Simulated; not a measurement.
A series of calculations on SiO2

**1. Relaxation**

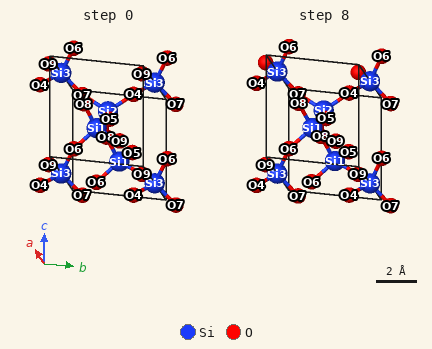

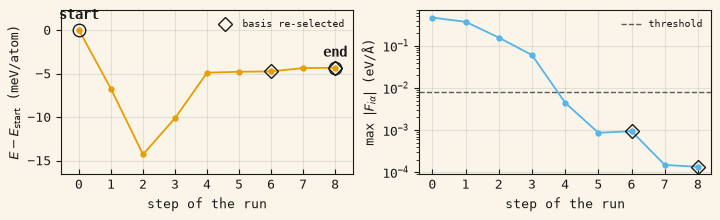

First and last geometry of a relaxation of crystalline SiO$_{2}$ (set up in P6_422), with the history of the run. The picture is a ball-and-stick view of the cell of the calculation, seen from a free direction.

Case: relaxed at 12 GPa.

Computed with an electronic-structure code, DFT LDA, scalar-relativistic, plane waves, PAW. (plane-wave cutoff 420 eV; k-point mesh 6 × 6 × 4; occupations gaussian; smearing width 0.02 eV; target pressure 12 GPa; no spin polarisation; cell and atoms relaxed; force threshold 0.008 eV/Å; at most 50 steps)

> Read the history and describe the run.

It converged. The energy falls by 4.3 meV per atom in 6 accepted moves (8 points after the start). With the target pressure of 12 GPa, the enthalpy E + pV changes by −7.0 meV per atom. Largest force component: 0.47 eV/Å at the start, 0.00013 eV/Å at the end. Pressure: 15.33 GPa at the start and 12.00 GPa at the end. The SCF was repeated twice at an unchanged geometry on a basis and grid sized afresh for the cell, which shifted the energy by less than 0.05 meV per atom at most. The largest moves relative to the cell, 0.046 Å, are those of O4, O5, O6, O7, O8 and O9. O5 goes along [1 2 0]. Si stays in place. The drawn cell changes as follows: a = b 4.899 → 4.858 Å (−0.8 %), c 5.404 → 5.481 Å (+1.4 %); the volume changes by −0.3 %. Near-neighbour distances that change, for instance: Si1–O5 1.567 → 1.577 Å. Among the angles between lasting bonds that change: O4–Si3–O9 112.5° → 115.6°, Si1–O9–Si3 151.9° → 148.9°, O4–Si3–O6 106.1° → 103.8°. The space group stays P6_422 (No. 181).

**2. Relaxation**

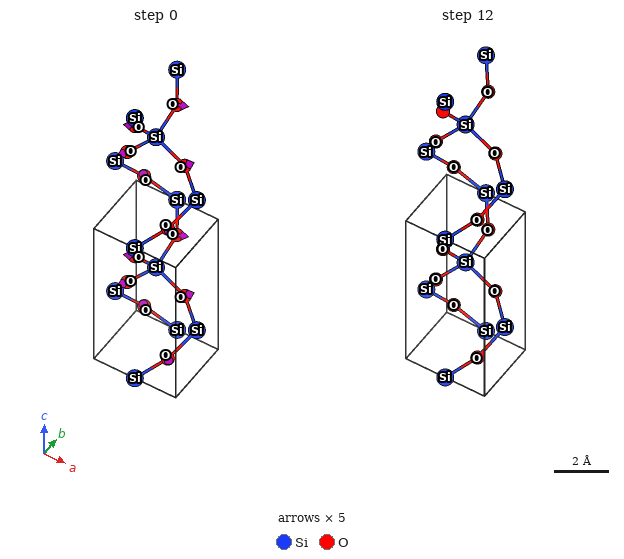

The structure of crystalline SiO$_{2}$ (set up in P6_422) before (left) and after (right) a relaxation, at one scale. The purple arrows give the displacements (the part carried along by the change of the cell is left out), magnified 5 times.

Style: ball-and-stick. Shown: the cell of the calculation, repeated 1 × 1 × 2 with one cell outlined, from a free direction.

Case: relaxed at 25 GPa.

Level of theory: DFT LDA, scalar-relativistic, plane waves, PAW. (plane-wave cutoff 420 eV; k-point mesh 6 × 6 × 4; occupations gaussian; smearing width 0.02 eV; target pressure 25 GPa; no spin polarisation; cell and atoms relaxed; force threshold 0.008 eV/Å; at most 50 steps)

Question: What changed between the two?

Answer: The largest moves relative to the cell, 0.099 Å, are those of O atoms. Si stays in place. The volume changes by −2.0 %, with a = b 4.741 → 4.559 Å (−3.8 %), c 5.348 → 5.666 Å (+5.9 %). Some distances before and after: O–Si 1.539 → 1.561 Å. Among the angles between lasting bonds that change: O–Si–O 115.6° → 123.5°, Si–O–Si 148.9° → 143.0°, O–Si–O 109.2° → 105.5°. The space group stays P6_422 (No. 181). After 9 accepted moves (12 points after the start) the energy has risen by 12.1 meV per atom. With the target pressure of 25 GPa, the enthalpy E + pV changes by −24.4 meV per atom. The largest force component goes from 0.81 to under 0.0001 eV/Å. The pressure goes from 32.01 to 24.99 GPa. At 3 points the geometry stayed and the basis and grid were re-selected for the new cell (energy shift of 0.7 meV per atom at most each time). The run took 39 s on 2 threads of Arm Neoverse V2, with other jobs on the host, peak memory 0.34 GiB.

**3. Series**

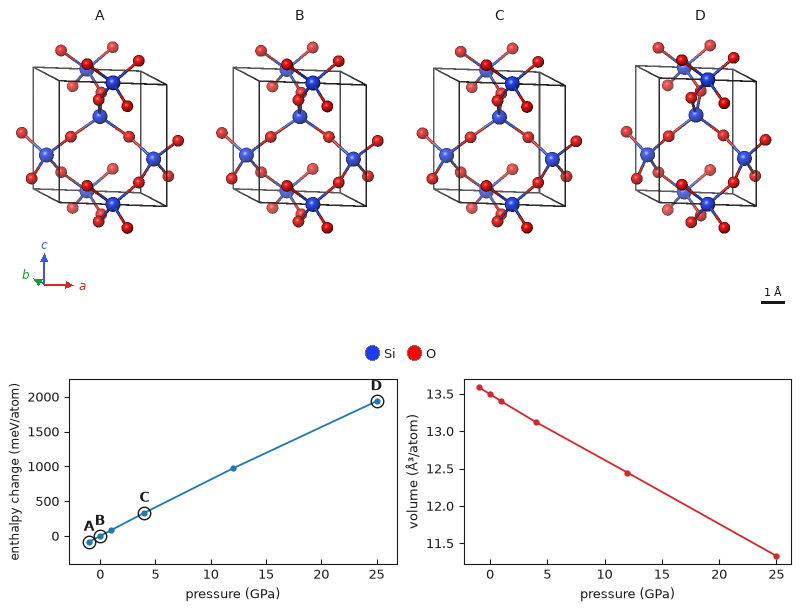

Members of a series of calculations on a crystal of SiO2 (set up in P6_422), marked on the first curve. Style: ball-and-stick. Shown: the cell of the calculation, slightly off an axis.

Theory: DFT LDA, scalar-relativistic, plane waves, PAW. (plane-wave cutoff 420 eV; k-point mesh 6 × 6 × 4; occupations gaussian; smearing width 0.02 eV; no spin polarisation)

**Describe the series.**

The structure is relaxed at several pressures. A (pressure −1.0 GPa): enthalpy change −84.5 meV/atom, volume 13.59 Å³ per atom. B (pressure 0.0 GPa): enthalpy change 0.0 meV/atom, volume 13.50 Å³ per atom. C (pressure 4.0 GPa): enthalpy change 332 meV/atom, volume 13.12 Å³ per atom. D (pressure 25.0 GPa): enthalpy change 1936 meV/atom, volume 11.33 Å³ per atom. The rest compares A with D. Cell: a = b 5.050 → 4.559 Å (−9.7 %), c 5.537 → 5.666 Å (+2.3 %). Volume −16.6 %. Near-neighbour distances before and after: O–Si 1.606 → 1.561 Å.
